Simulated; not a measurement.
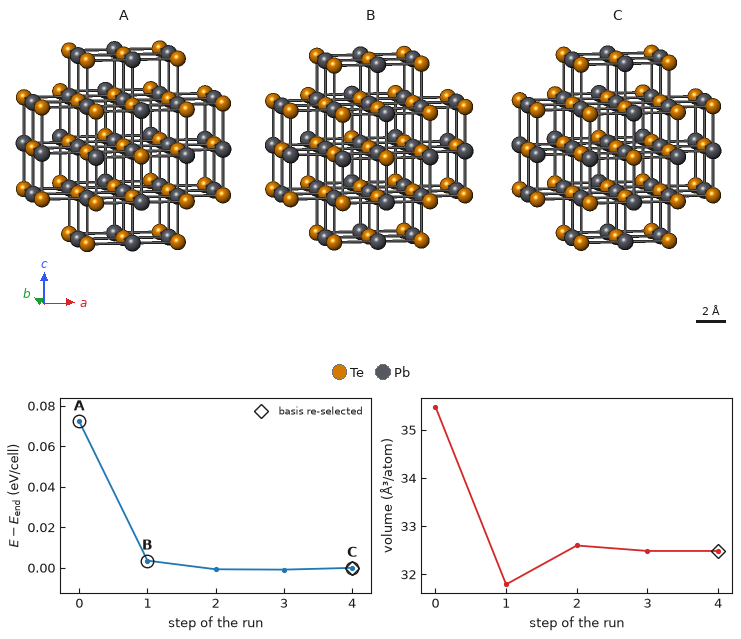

Frames of a relaxation of crystalline TePb (built on the measured structure type), marked on the history of the run. A ball-and-stick model of the conventional cell (4 times the calculation's cell), seen slightly off an axis. Lengths and directions refer to the drawn axes.

Theory: DFT, LDA, plane waves, PAW.

The input:
```yaml
crystal:
  lattice:
    - [0.0, 3.2860552957, 3.2860552957]
    - [3.2860552957, 0.0, 3.2860552957]
    - [3.2860552957, 3.2860552957, 0.0]
  atoms:
    - { symbol: Te, position: [0.5, 0.5, 0.5] }
    - { symbol: Pb, position: [0.0, 0.0, 0.0] }
kpoints:
  mp_grid: { grid: [6, 6, 6] }
hamiltonian:
  xc: lda
scf:
  occupations: { method: fermi_dirac, width: 0.02 }
relax:
  f_tol: 0.005
  cell: {}
```

Command:
```bash
dft run input.yaml --threads 2 --pin off --max-ram 2211MiB --backend cpu --events-out ev --progress --plain --runs-dir out
```

Question: What happens along the run?

Answer: After 3 accepted moves (4 points after the start) the energy has fallen by 72.3 meV per cell of the calculation. All forces vanish by symmetry, so only the cell relaxes. Pressure: −3.55 GPa at the start and −0.02 GPa at the end. At 1 point the geometry stayed and the basis and grid were re-selected for the new cell (energy shift of 0.9 meV per cell of the calculation at most each time). No atom moves by more than 0.005 Å relative to the cell. Cell: a = b = c 6.572 → 6.382 Å (−2.9 %). Volume −8.4 %. Among the contacts that change: Te1–Pb2 3.286 → 3.191 Å. The space group stays Fm-3m (No. 225). Energy changes below include the shifts from bases selected anew. From step 0 to 1: volume −10.4 %, energy −68.7 meV per cell of the calculation. From step 1 to 4: volume +2.2 %, energy −3.6 meV per cell of the calculation.

Timing: the LDA relaxation behind this (2 atoms in its input) took 2.6 s (wall time) on 2 threads of Intel Xeon 6975P-C (Granite Rapids). The host was shared with other jobs. The program was a development build.
